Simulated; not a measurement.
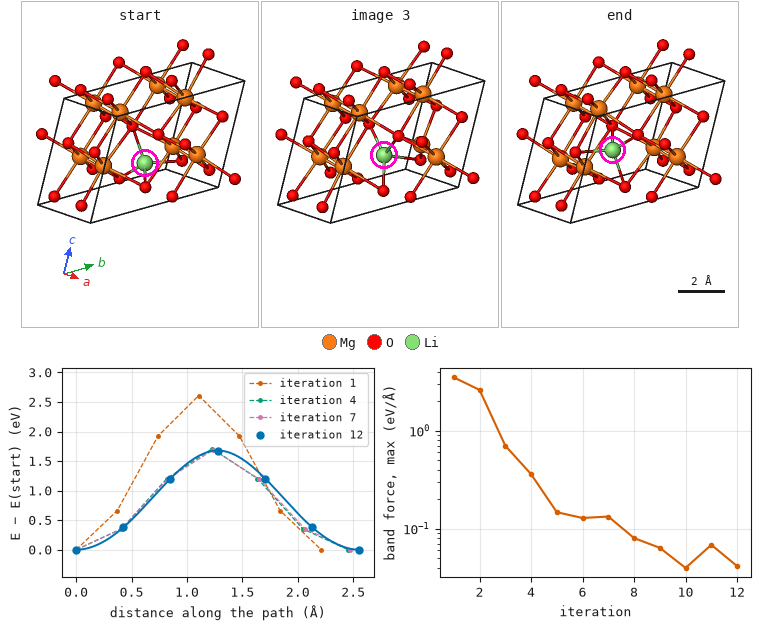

NEB run on MgO with an interstitial Li (17 atoms in the cell, charge +1). Images are numbered from 0 (start) to 6 (end). The plot follows the band through its iterations. The picture is a ball-and-stick view of the reduced simulation cell (origin moved), seen slightly off an axis. The moving atom is ringed, with any periodic copies. Lengths and directions refer to the drawn axes. Bonds to atoms that aren't drawn are left out.

All numbers below come from DFT PBE, scalar-relativistic, plane waves, PAW. Run with plane-wave cutoff 420 eV; k-point mesh 2 × 2 × 2; Fermi-Dirac smearing 0.02 eV; 5 movable images; climbing image; force threshold 0.05 eV/Å; iteration limit 80; starting path by image-dependent pair potential.

**Judge this run.**

The result is final at these settings. The band converged in 12 iterations. The largest component of the band force went from 3.5 to 0.041 eV/Å. The climbing image converged on the top of the path. A check of its curvatures found one unstable direction (−6 eV/Å²), as a transition state must have. The first iteration put the highest image at 2.61 eV. The barrier is about 1.68 eV in both directions, with image 3 at the top; the ends have the same energy.

Limits of the set-up: the periodic images lie only 6.0 Å apart, so the values are limited by the cell's size; the cell is charged, on a uniform background, and energies carry no finite-size correction.

Cost: 2.4 min on 1 thread of AMD EPYC 9R45 96-Core Processor (Zen 5), with other jobs on the host, peak memory 0.73 GiB.

PAW datasets: the set soft_1.
